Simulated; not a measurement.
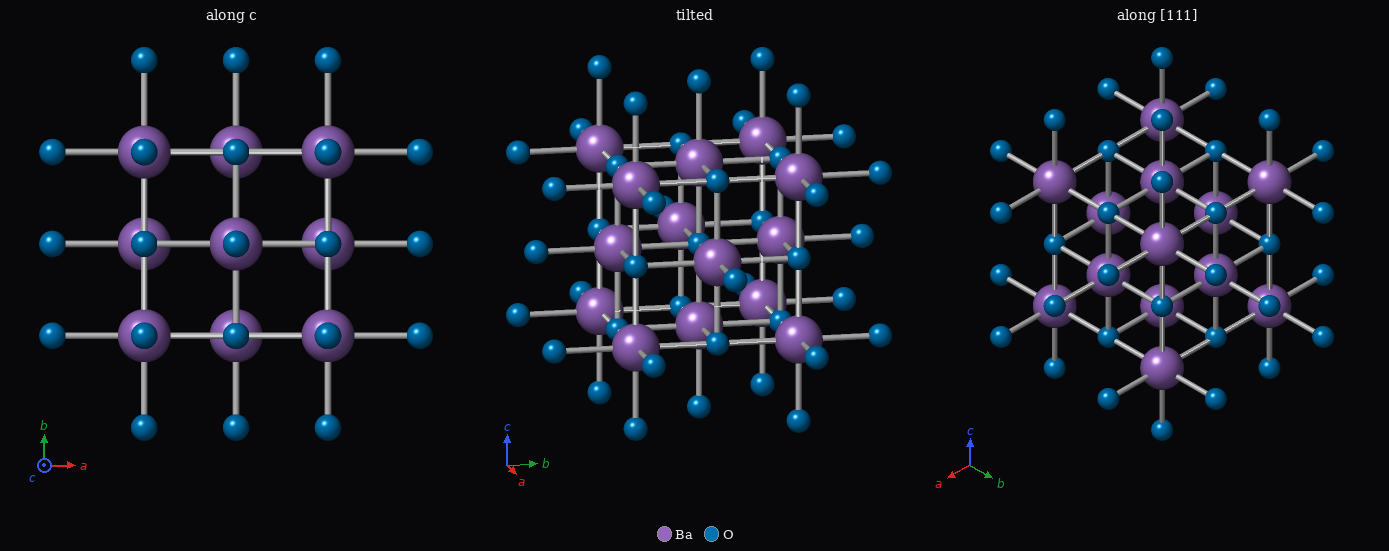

Crystal structure, ball-and-stick style, seen along the c axis, slightly off an axis and along [111]. The edges of the conventional unit cell are marked. A few atoms beyond the faces are included.

Size of the cell: a = 5.387 Å, b = 5.387 Å, c = 5.387 Å, α = 90.00°, β = 90.00°, γ = 90.00°.

Sticks mark Ba–O up to 3.39 Å (cut-off distances).

The composition is BaO.

Lattice type?

Answer. Face-centred cubic.

State the space group and its number.

Answer. Fm-3m (No. 225), with Ba on 4a and O on 4b.

Which known structure type is this?

Answer. Rock salt (NaCl type).

Give the coordination environment of Ba.

Answer. Each Ba has six O in an octahedral arrangement at about 2.7 Å.

What surrounds each O atom?

Answer. Six Ba in an octahedral arrangement at about 2.7 Å.

What is the topology of the bonding, in broad terms?

Answer. The bonds build a three-dimensional framework.

Starting structure: a structure as deposited in the Crystallography Open Database. The cell was then strained or its atoms displaced on purpose. It went into a calculation with the program.

Cost: the LDA single point behind this (2 atoms in its input) took 2.8 s of wall time on one thread (processor not recorded). The command was `dft run input.yaml --threads 1 --pin off --max-ram 1331MiB --backend cpu --events-out ev --progress --plain --runs-dir out`. The program was a development build.
